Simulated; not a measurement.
**Nudged elastic band, with input and output: W₁₈S₃₅ (part 4 of 4)**

Continued. System: W₁₈S₃₅ (defect cell, 53 atoms in the cell). Method: DFT PBE-D3(BJ), scalar-relativistic, plane waves, PAW, PAW set soft_1, no spin polarisation; cutoff 420 eV, 2×2×1 k-mesh, Gaussian smearing of 0.05 eV. The structure derives from a Materials Project entry. It belongs to a series of runs on one base structure; here: band between the two ends.

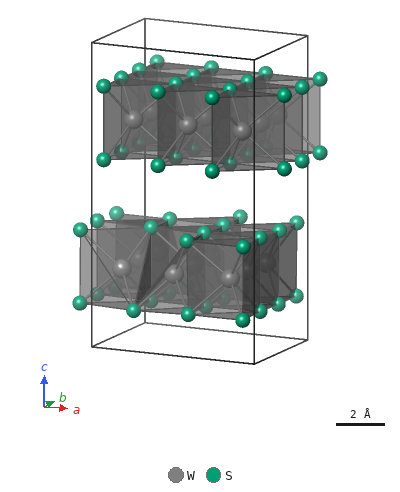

Fig. 1: The input geometry (polyhedral view of the cell of the calculation, seen slightly off an axis; polyhedra are completed across the faces of the cell).

**The last band as extended XYZ, continued**
```
53
Lattice="9.5527 0.0000 0.0000 -4.7763 8.2729 0.0000 0.0000 0.0000 12.9783" Properties=species:S:1:pos:R:3:forces:R:3 image=1 energy=-218580.20615
W    -0.0959    1.8933    3.3135    0.7157  -0.3983   0.2163
W     1.5916    0.9193    9.7191    0.0002   0.0008   0.0081
S     0.0002    1.8381    8.1488    0.0047  -0.0023   0.0042
S     1.5931    0.9212    2.0549   -0.0075  -0.0120  -2.6566
S     0.0005    1.8379   11.2893    0.0019  -0.0008   0.0066
W    -1.5630    4.6138    3.2687   -0.1277  -0.0723   0.1028
W    -0.0005    3.6768    9.7188    0.0017  -0.0028   0.0027
S    -1.5926    4.5962    8.1486    0.0007   0.0000   0.0080
S    -0.0118    3.6682    1.6686    0.0215  -0.1491   0.2047
S    -1.5930    4.5959   11.2884    0.0023   0.0010   0.0016
S     0.0117    3.6873    4.8708    0.0448  -0.0295  -0.0475
W    -3.1846    7.2468    3.3166    0.0069   0.8070   0.1991
W    -1.5927    6.4347    9.7188   -0.0015   0.0025   0.0026
S    -3.1847    7.3545    8.1488    0.0002   0.0055   0.0043
S    -1.6077    6.4315    1.6704   -0.1116   0.0891   0.2006
S    -3.1847    7.3549   11.2893    0.0001   0.0022   0.0065
S    -1.5760    6.4399    4.8720   -0.0116   0.0578  -0.0496
W     3.2821    1.8949    3.3114   -0.7190  -0.4067   0.2300
W     4.7757    0.9194    9.7188   -0.0033  -0.0003   0.0028
S     3.1831    1.8381    8.1488   -0.0048  -0.0027   0.0039
S     4.7761    0.9344    1.6670   -0.1428   0.0541   0.2080
S     3.1828    1.8379   11.2893   -0.0021  -0.0011   0.0069
S     4.7802    0.9044    4.8707   -0.0484  -0.0171  -0.0501
W     1.5924    4.5475    3.2598   -0.0027   0.0866   0.1024
W     3.1838    3.6768    9.7188   -0.0023  -0.0026   0.0028
S     1.5916    4.5966    8.1498    0.0000  -0.0020   0.0040
S     3.1969    3.6702    1.6672   -0.0224  -0.1544   0.2081
S     1.5916    4.5963   11.2889   -0.0001   0.0025   0.0015
S     3.1731    3.6875    4.8703   -0.0425  -0.0288  -0.0479
W    -0.0418    7.3790    3.2601    0.0731  -0.0492   0.1023
W     1.5916    6.4346    9.7189   -0.0003  -0.0006  -0.0030
S    -0.0001    7.3535    8.1498   -0.0016   0.0012   0.0038
S     1.5920    6.4346    1.7250    0.0011   0.0032  -0.0065
S    -0.0003    7.3536   11.2889    0.0022  -0.0011   0.0014
S     1.5918    6.4341    4.7790    0.0014   0.0039   0.1535
W     6.3690    1.8051    3.2684   -0.0013   0.1575   0.0952
W     7.9602    0.9193    9.7188    0.0036   0.0003   0.0027
S     6.3680    1.8385    8.1486   -0.0001  -0.0002   0.0079
S     7.9633    0.9345    1.6682    0.1378   0.0510   0.2053
S     6.3680    1.8390   11.2883   -0.0001  -0.0021   0.0018
S     7.9565    0.9034    4.8717    0.0531  -0.0135  -0.0523
W     4.7476    4.6143    3.2686    0.1309  -0.0742   0.0997
W     6.3680    3.6770    9.7179    0.0002   0.0000   0.0044
S     4.7758    4.5962    8.1486   -0.0004  -0.0004   0.0082
S     6.3690    3.6783    1.7208   -0.0015  -0.0038   0.0370
S     4.7763    4.5960   11.2884   -0.0020   0.0007   0.0015
S     6.3686    3.6775    4.7996    0.0003   0.0002   0.1918
W     3.2260    7.3787    3.2604   -0.0738  -0.0473   0.1020
W     4.7759    6.4347    9.7188    0.0019   0.0029   0.0026
S     3.1834    7.3535    8.1498    0.0016   0.0012   0.0038
S     4.7921    6.4319    1.6702    0.1094   0.0887   0.2016
S     3.1836    7.3536   11.2890   -0.0023  -0.0011   0.0011
S     4.7597    6.4399    4.8725    0.0160   0.0561  -0.0525
53
Lattice="9.5527 0.0000 0.0000 -4.7763 8.2729 0.0000 0.0000 0.0000 12.9783" Properties=species:S:1:pos:R:3:forces:R:3 image=2 energy=-218578.19239
W    -0.2441    1.9757    3.2777    0.1042  -0.0394   0.0658
W     1.5916    0.9191    9.7267    0.0001   0.0009   0.0013
S    -0.0008    1.8385    8.1573   -0.0006   0.0007   0.0015
S     1.5946    0.9231    2.6153   -0.0189  -0.0141  -0.9017
S     0.0001    1.8380   11.2973    0.0006   0.0001   0.0027
W    -1.5362    4.6293    3.2569   -0.0324  -0.0146   0.0347
W    -0.0008    3.6771    9.7276    0.0001  -0.0007   0.0024
S    -1.5927    4.5961    8.1564    0.0014   0.0004   0.0012
S    -0.0162    3.6988    1.6357   -0.0270  -0.0068   0.0502
S    -1.5934    4.5956   11.2973    0.0003  -0.0003   0.0017
S     0.0026    3.6937    4.8899    0.0041  -0.0065   0.0227
W    -3.1857    7.0786    3.2845    0.0067   0.1004   0.0488
W    -1.5925    6.4340    9.7276   -0.0003  -0.0001   0.0023
S    -3.1848    7.3533    8.1572    0.0002  -0.0005   0.0017
S    -1.5843    6.4128    1.6380   -0.0164  -0.0166   0.0526
S    -3.1848    7.3544   11.2973    0.0002   0.0009   0.0026
S    -1.5737    6.4283    4.8914   -0.0007   0.0089   0.0300
W     3.4310    1.9791    3.2728   -0.0898  -0.0398   0.0756
W     4.7763    0.9193    9.7276   -0.0007   0.0002   0.0025
S     3.1840    1.8385    8.1573    0.0005   0.0003   0.0011
S     4.8057    0.9230    1.6332    0.0181   0.0179   0.0428
S     3.1831    1.8380   11.2973   -0.0007  -0.0003   0.0031
S     4.7902    0.9080    4.8908   -0.0051  -0.0004   0.0250
W     1.5928    4.5288    3.2481   -0.0020  -0.0059   0.0199
W     3.1841    3.6772    9.7275   -0.0008  -0.0005   0.0025
S     1.5916    4.5968    8.1583    0.0000   0.0004   0.0033
S     3.2016    3.7018    1.6336    0.0285  -0.0039   0.0466
S     1.5916    4.5956   11.2979    0.0000  -0.0014   0.0035
S     3.1820    3.6936    4.8896   -0.0022  -0.0080   0.0213
W    -0.0571    7.3888    3.2484   -0.0072  -0.0026   0.0186
W     1.5916    6.4345    9.7289   -0.0004  -0.0008   0.0043
S     0.0002    7.3532    8.1583    0.0006   0.0000   0.0030
S     1.5920    6.4344    1.7355    0.0006   0.0021   0.0130
S    -0.0008    7.3538   11.2980   -0.0008   0.0009   0.0037
S     1.5917    6.4339    4.7567    0.0001   0.0006   0.0143
W     6.3693    1.7729    3.2578   -0.0012   0.0459   0.0243
W     7.9596    0.9192    9.7276    0.0011   0.0009   0.0025
S     6.3680    1.8384    8.1564    0.0000  -0.0010   0.0010
S     7.9346    0.9236    1.6347   -0.0167   0.0149   0.0442
S     6.3680    1.8393   11.2973   -0.0001   0.0003   0.0018
S     7.9460    0.9064    4.8921    0.0043  -0.0032   0.0288
W     4.7206    4.6302    3.2573    0.0359  -0.0144   0.0313
W     6.3679    3.6768    9.7263    0.0003  -0.0002   0.0006
S     4.7759    4.5961    8.1563   -0.0011   0.0000   0.0015
S     6.3692    3.6785    1.7223   -0.0007  -0.0026  -0.0206
S     4.7766    4.5956   11.2973    0.0000  -0.0007   0.0014
S     6.3686    3.6772    4.7692    0.0003   0.0009   0.0496
W     3.2414    7.3881    3.2487    0.0058  -0.0029   0.0177
W     4.7756    6.4340    9.7276    0.0009   0.0004   0.0023
S     3.1830    7.3532    8.1583   -0.0008   0.0000   0.0031
S     4.7690    6.4132    1.6375    0.0117  -0.0180   0.0524
S     3.1840    7.3538   11.2981    0.0006   0.0009   0.0034
S     4.7566    6.4286    4.8925   -0.0008   0.0073   0.0303
53
Lattice="9.5527 0.0000 0.0000 -4.7763 8.2729 0.0000 0.0000 0.0000 12.9783" Properties=species:S:1:pos:R:3:forces:R:3 image=3 energy=-218577.65330
W    -0.3043    2.0145    3.2460    0.0119   0.0043  -0.0002
W     1.5915    0.9189    9.7352    0.0002   0.0019   0.0000
S    -0.0002    1.8380    8.1656    0.0003   0.0002  -0.0002
S     1.5947    0.9204    3.2460   -0.0145   0.0078  -0.0003
S    -0.0002    1.8380   11.3048    0.0003   0.0002   0.0002
W    -1.5147    4.6408    3.2460   -0.0054   0.0023   0.0003
W    -0.0008    3.6772    9.7352    0.0008  -0.0018   0.0000
S    -1.5933    4.5956    8.1652    0.0009  -0.0001   0.0007
S     0.0012    3.6978    1.6105    0.0002  -0.0016  -0.0015
S    -1.5933    4.5956   11.3051    0.0009  -0.0001  -0.0007
S     0.0012    3.6978    4.8815    0.0002  -0.0015   0.0014
W    -3.1843    7.0026    3.2461    0.0062  -0.0145  -0.0002
W    -1.5924    6.4339    9.7352    0.0002   0.0004   0.0000
S    -3.1848    7.3538    8.1655    0.0003   0.0009   0.0002
S    -1.5737    6.4252    1.6108   -0.0003   0.0028  -0.0026
S    -3.1848    7.3538   11.3049    0.0003   0.0009  -0.0002
S    -1.5737    6.4252    4.8812   -0.0003   0.0029   0.0025
W     3.4912    2.0165    3.2460    0.0003   0.0006   0.0000
W     4.7763    0.9190    9.7352   -0.0012   0.0005   0.0000
S     3.1833    1.8380    8.1656   -0.0003  -0.0004  -0.0007
S     4.7945    0.9091    1.6104    0.0002  -0.0031  -0.0026
S     3.1833    1.8380   11.3047   -0.0003  -0.0004   0.0007
S     4.7945    0.9091    4.8816    0.0002  -0.0032   0.0026
W     1.5923    4.5354    3.2460   -0.0015   0.0068   0.0001
W     3.1840    3.6772    9.7352   -0.0018  -0.0017   0.0000
S     1.5916    4.5964    8.1656   -0.0001  -0.0001   0.0000
S     3.1835    3.6991    1.6101    0.0006  -0.0039  -0.0006
S     1.5916    4.5964   11.3048   -0.0001  -0.0001  -0.0001
S     3.1835    3.6991    4.8818    0.0005  -0.0039   0.0005
W    -0.0527    7.3851    3.2460    0.0005  -0.0022   0.0001
W     1.5916    6.4343    9.7352   -0.0005  -0.0006   0.0000
S    -0.0001    7.3531    8.1656    0.0004   0.0005  -0.0005
S     1.5923    6.4353    1.7350   -0.0009  -0.0001   0.0040
S    -0.0001    7.3531   11.3048    0.0004   0.0005   0.0005
S     1.5923    6.4353    4.7570   -0.0009  -0.0001  -0.0040
W     6.3695    1.7494    3.2460   -0.0077   0.0077   0.0002
W     7.9595    0.9189    9.7352    0.0015   0.0015   0.0000
S     6.3679    1.8389    8.1653   -0.0001  -0.0006   0.0002
S     7.9438    0.9090    1.6104    0.0011  -0.0033  -0.0047
S     6.3679    1.8389   11.3050   -0.0001  -0.0006  -0.0002
S     7.9438    0.9090    4.8816    0.0011  -0.0034   0.0046
W     4.6990    4.6419    3.2460    0.0055   0.0007   0.0002
W     6.3678    3.6767    9.7352    0.0006  -0.0011   0.0000
S     4.7764    4.5956    8.1652   -0.0005  -0.0006   0.0011
S     6.3685    3.6773    1.7467    0.0008   0.0017   0.0023
S     4.7764    4.5956   11.3052   -0.0005  -0.0006  -0.0011
S     6.3685    3.6773    4.7452    0.0009   0.0017  -0.0023
W     3.2377    7.3853    3.2460   -0.0027  -0.0042   0.0001
W     4.7755    6.4338    9.7352    0.0007   0.0011   0.0000
S     3.1832    7.3531    8.1655   -0.0008   0.0005   0.0000
S     4.7581    6.4258    1.6103    0.0016   0.0023   0.0002
S     3.1832    7.3531   11.3049   -0.0008   0.0005  -0.0001
S     4.7581    6.4258    4.8817    0.0015   0.0024  -0.0003
53
Lattice="9.5527 0.0000 0.0000 -4.7763 8.2729 0.0000 0.0000 0.0000 12.9783" Properties=species:S:1:pos:R:3:forces:R:3 image=4 energy=-218578.19207
W    -0.2441    1.9756    3.2144    0.1046  -0.0398  -0.0663
W     1.5916    0.9189    9.7436    0.0001   0.0008  -0.0013
S     0.0002    1.8378    8.1731    0.0006   0.0000  -0.0027
S     1.5946    0.9229    3.8764   -0.0187  -0.0135   0.9017
S    -0.0007    1.8383   11.3131   -0.0005   0.0007  -0.0014
W    -1.5362    4.6291    3.2351   -0.0324  -0.0147  -0.0346
W    -0.0008    3.6769    9.7428    0.0002  -0.0008  -0.0024
S    -1.5934    4.5954    8.1731    0.0003  -0.0003  -0.0017
S     0.0027    3.6935    1.6021    0.0042  -0.0067  -0.0226
S    -1.5926    4.5959   11.3140    0.0014   0.0004  -0.0013
S    -0.0161    3.6987    4.8564   -0.0268  -0.0070  -0.0501
W    -3.1856    7.0783    3.2076    0.0067   0.1005  -0.0494
W    -1.5924    6.4338    9.7428   -0.0004   0.0000  -0.0022
S    -3.1847    7.3541    8.1731    0.0002   0.0010  -0.0026
S    -1.5736    6.4281    1.6006   -0.0007   0.0090  -0.0299
S    -3.1847    7.3531   11.3131    0.0002  -0.0004  -0.0017
S    -1.5842    6.4126    4.8541   -0.0164  -0.0164  -0.0526
W     3.4311    1.9789    3.2191   -0.0904  -0.0401  -0.0755
W     4.7763    0.9191    9.7428   -0.0007   0.0002  -0.0025
S     3.1831    1.8378    8.1731   -0.0007  -0.0004  -0.0031
S     4.7903    0.9078    1.6012   -0.0053  -0.0003  -0.0250
S     3.1840    1.8383   11.3131    0.0005   0.0003  -0.0011
S     4.8058    0.9228    4.8587    0.0177   0.0179  -0.0428
W     1.5929    4.5286    3.2439   -0.0020  -0.0059  -0.0199
W     3.1841    3.6769    9.7428   -0.0008  -0.0006  -0.0024
S     1.5917    4.5954    8.1725    0.0000  -0.0014  -0.0035
S     3.1820    3.6935    1.6023   -0.0024  -0.0082  -0.0212
S     1.5917    4.5966   11.3121    0.0000   0.0004  -0.0033
S     3.2017    3.7015    4.8583    0.0283  -0.0043  -0.0467
W    -0.0571    7.3886    3.2436   -0.0072  -0.0023  -0.0187
W     1.5917    6.4342    9.7415   -0.0004  -0.0007  -0.0043
S    -0.0008    7.3536    8.1724   -0.0008   0.0009  -0.0037
S     1.5918    6.4337    1.7353    0.0000   0.0006  -0.0141
S     0.0002    7.3530   11.3120    0.0007   0.0000  -0.0030
S     1.5920    6.4342    4.7565    0.0006   0.0021  -0.0131
W     6.3693    1.7727    3.2341   -0.0013   0.0456  -0.0243
W     7.9596    0.9190    9.7428    0.0011   0.0009  -0.0024
S     6.3680    1.8391    8.1731   -0.0001   0.0003  -0.0018
S     7.9461    0.9062    1.5999    0.0045  -0.0030  -0.0286
S     6.3680    1.8381   11.3140    0.0000  -0.0010  -0.0010
S     7.9345    0.9234    4.8573   -0.0164   0.0150  -0.0442
W     4.7206    4.6300    3.2347    0.0357  -0.0145  -0.0313
W     6.3680    3.6766    9.7440    0.0003  -0.0002  -0.0006
S     4.7767    4.5954    8.1730    0.0000  -0.0007  -0.0014
S     6.3686    3.6770    1.7227    0.0004   0.0009  -0.0496
S     4.7759    4.5959   11.3140   -0.0011   0.0000  -0.0015
S     6.3692    3.6783    4.7696   -0.0007  -0.0025   0.0209
W     3.2415    7.3879    3.2433    0.0059  -0.0027  -0.0177
W     4.7757    6.4338    9.7427    0.0009   0.0004  -0.0023
S     3.1841    7.3536    8.1723    0.0006   0.0009  -0.0034
S     4.7567    6.4284    1.5995   -0.0007   0.0073  -0.0301
S     3.1830    7.3530   11.3120   -0.0008   0.0000  -0.0032
S     4.7690    6.4129    4.8546    0.0118  -0.0178  -0.0525
53
Lattice="9.5527 0.0000 0.0000 -4.7763 8.2729 0.0000 0.0000 0.0000 12.9783" Properties=species:S:1:pos:R:3:forces:R:3 image=5 energy=-218580.20438
W    -0.0959    1.8931    3.1784    0.7163  -0.3988  -0.2170
W     1.5917    0.9189    9.7513    0.0002   0.0008  -0.0081
S     0.0006    1.8375    8.1811    0.0019  -0.0008  -0.0066
S     1.5932    0.9208    4.4366   -0.0074  -0.0119   2.6594
S     0.0003    1.8377   11.3216    0.0047  -0.0023  -0.0042
W    -1.5629    4.6134    3.2234   -0.1278  -0.0724  -0.1027
W    -0.0004    3.6764    9.7516    0.0017  -0.0028  -0.0027
S    -1.5929    4.5955    8.1820    0.0023   0.0010  -0.0016
S     0.0118    3.6870    1.6212    0.0448  -0.0294   0.0475
S    -1.5925    4.5958   11.3217    0.0007   0.0000  -0.0080
S    -0.0117    3.6678    4.8234    0.0216  -0.1494  -0.2050
W    -3.1845    7.2461    3.1754    0.0067   0.8078  -0.1998
W    -1.5926    6.4343    9.7515   -0.0015   0.0025  -0.0026
S    -3.1846    7.3545    8.1811    0.0001   0.0022  -0.0065
S    -1.5759    6.4394    1.6200   -0.0115   0.0577   0.0496
S    -3.1847    7.3541   11.3216    0.0002   0.0055  -0.0043
S    -1.6075    6.4311    4.8216   -0.1117   0.0893  -0.2008
W     3.2823    1.8946    3.1805   -0.7195  -0.4070  -0.2301
W     4.7758    0.9189    9.7515   -0.0033  -0.0003  -0.0028
S     3.1828    1.8375    8.1811   -0.0021  -0.0011  -0.0069
S     4.7804    0.9039    1.6212   -0.0484  -0.0171   0.0502
S     3.1832    1.8377   11.3215   -0.0048  -0.0027  -0.0039
S     4.7761    0.9339    4.8250   -0.1429   0.0541  -0.2080
W     1.5925    4.5471    3.2322   -0.0026   0.0867  -0.1024
W     3.1838    3.6764    9.7515   -0.0023  -0.0026  -0.0028
S     1.5917    4.5959    8.1815    0.0000   0.0025  -0.0015
S     3.1732    3.6872    1.6216   -0.0425  -0.0289   0.0479
S     1.5917    4.5961   11.3206    0.0000  -0.0020  -0.0040
S     3.1970    3.6698    4.8248   -0.0224  -0.1545  -0.2081
W    -0.0417    7.3786    3.2319    0.0732  -0.0491  -0.1023
W     1.5917    6.4341    9.7514   -0.0003  -0.0006   0.0030
S    -0.0002    7.3532    8.1814    0.0022  -0.0011  -0.0014
S     1.5919    6.4337    1.7130    0.0014   0.0038  -0.1534
S     0.0000    7.3531   11.3206   -0.0016   0.0012  -0.0038
S     1.5921    6.4342    4.7670    0.0011   0.0033   0.0064
W     6.3691    1.8046    3.2236   -0.0013   0.1576  -0.0953
W     7.9603    0.9189    9.7515    0.0036   0.0003  -0.0027
S     6.3681    1.8386    8.1820   -0.0001  -0.0021  -0.0018
S     7.9565    0.9030    1.6203    0.0529  -0.0136   0.0522
S     6.3681    1.8380   11.3217   -0.0001  -0.0002  -0.0079
S     7.9633    0.9341    4.8238    0.1381   0.0512  -0.2055
W     4.7477    4.6139    3.2234    0.1309  -0.0743  -0.0998
W     6.3680    3.6765    9.7524    0.0002  -0.0001  -0.0044
S     4.7764    4.5956    8.1820   -0.0020   0.0007  -0.0015
S     6.3687    3.6771    1.6924    0.0003   0.0002  -0.1918
S     4.7759    4.5958   11.3218   -0.0004  -0.0004  -0.0082
S     6.3690    3.6779    4.7712   -0.0014  -0.0037  -0.0369
W     3.2261    7.3783    3.2316   -0.0739  -0.0473  -0.1021
W     4.7760    6.4343    9.7515    0.0019   0.0029  -0.0026
S     3.1837    7.3532    8.1814   -0.0023  -0.0011  -0.0011
S     4.7598    6.4394    1.6195    0.0158   0.0560   0.0524
S     3.1834    7.3531   11.3206    0.0016   0.0012  -0.0038
S     4.7922    6.4315    4.8219    0.1096   0.0889  -0.2019
53
Lattice="9.5527 0.0000 0.0000 -4.7763 8.2729 0.0000 0.0000 0.0000 12.9783" Properties=species:S:1:pos:R:3:forces:R:3 image=6 energy=-218581.08118
W     0.0561    1.8060    3.2874    0.0053  -0.0031  -0.0018
W     1.5921    0.9192    9.7195    0.0000   0.0000   0.0002
S    -0.0007    1.8388    8.1521   -0.0004   0.0002  -0.0003
S     1.5921    0.9192    4.8900    0.0000   0.0000   0.0003
S     0.0019    1.8373   11.2914    0.0004  -0.0002   0.0001
W    -1.5935    4.5952    3.2268   -0.0012  -0.0007   0.0017
W     0.0003    3.6768    9.7229   -0.0001   0.0000  -0.0002
S    -1.5924    4.5959    8.1539   -0.0001  -0.0001   0.0001
S     0.0364    3.6208    1.6895   -0.0003   0.0002   0.0011
S    -1.5912    4.5965   11.2933    0.0001   0.0001   0.0002
S    -0.0168    3.6591    4.8202   -0.0002   0.0001   0.0004
W    -3.1842    7.4184    3.2874    0.0000   0.0062  -0.0018
W    -1.5919    6.4347    9.7229    0.0000  -0.0001  -0.0002
S    -3.1842    7.3528    8.1521    0.0000  -0.0004  -0.0003
S    -1.6224    6.4940    1.6895    0.0001  -0.0004   0.0011
S    -3.1842    7.3558   11.2914    0.0000   0.0004   0.0001
S    -1.6158    6.4288    4.8202    0.0000  -0.0003   0.0005
W     3.1282    1.8060    3.2874   -0.0054  -0.0031  -0.0018
W     4.7762    0.9189    9.7229    0.0001   0.0001  -0.0002
S     3.1849    1.8388    8.1521    0.0004   0.0002  -0.0003
S     4.7096    0.9157    1.6895    0.0004   0.0001   0.0011
S     3.1823    1.8373   11.2914   -0.0004  -0.0002   0.0001
S     4.7694    0.9426    4.8202    0.0002   0.0002   0.0005
W     1.5921    4.5722    3.2578    0.0000  -0.0008  -0.0022
W     3.1839    3.6768    9.7229    0.0001   0.0000  -0.0002
S     1.5921    4.5967    8.1530    0.0000   0.0002  -0.0001
S     3.1478    3.6208    1.6895    0.0003   0.0003   0.0011
S     1.5921    4.5958   11.2929    0.0000   0.0000  -0.0001
S     3.2010    3.6591    4.8202    0.0003   0.0001   0.0005
W    -0.0206    7.3656    3.2578   -0.0007   0.0004  -0.0022
W     1.5921    6.4344    9.7236    0.0000   0.0000   0.0001
S     0.0006    7.3533    8.1530    0.0001  -0.0001  -0.0001
S     1.5921    6.4344    1.6995    0.0000   0.0000   0.0023
S    -0.0002    7.3538   11.2929    0.0000   0.0000  -0.0001
S     1.5921    6.4344    4.8138    0.0000   0.0000  -0.0004
W     6.3684    1.8400    3.2268    0.0000   0.0014   0.0017
W     7.9607    0.9189    9.7229   -0.0001   0.0001  -0.0002
S     6.3684    1.8388    8.1539    0.0000   0.0001   0.0001
S     8.0273    0.9157    1.6895   -0.0004   0.0001   0.0011
S     6.3684    1.8374   11.2933    0.0000  -0.0001   0.0002
S     7.9675    0.9426    4.8202   -0.0002   0.0002   0.0004
W     4.7777    4.5952    3.2268    0.0012  -0.0007   0.0017
W     6.3684    3.6768    9.7244    0.0000   0.0000  -0.0001
S     4.7766    4.5959    8.1539    0.0001  -0.0001   0.0001
S     6.3684    3.6768    1.6526    0.0000   0.0000  -0.0009
S     4.7755    4.5965   11.2933   -0.0001   0.0001   0.0002
S     6.3684    3.6768    4.7847    0.0000   0.0000  -0.0034
W     3.2049    7.3656    3.2578    0.0007   0.0004  -0.0022
W     4.7761    6.4347    9.7229    0.0000  -0.0001  -0.0002
S     3.1837    7.3533    8.1530   -0.0001  -0.0001  -0.0001
S     4.8067    6.4940    1.6895   -0.0001  -0.0004   0.0011
S     3.1844    7.3538   11.2929    0.0000   0.0000  -0.0001
S     4.8001    6.4288    4.8202    0.0000  -0.0003   0.0005
```

**Summary**

```csv
quantity,value
outcome,converged
"highest image above the start",3.428 eV
"highest image above the end",3.428 eV
electrons treated,462
wall time,60 min (CPU time 5.7 h)
peak memory,13 GiB
```

Spin–orbit coupling is left out, which matters for W. The k-point mesh may be coarse for a cell of this size, so the results may not be converged.

Hardware used: 8 threads of Arm Neoverse N1. The host was shared, and the program was a development build.
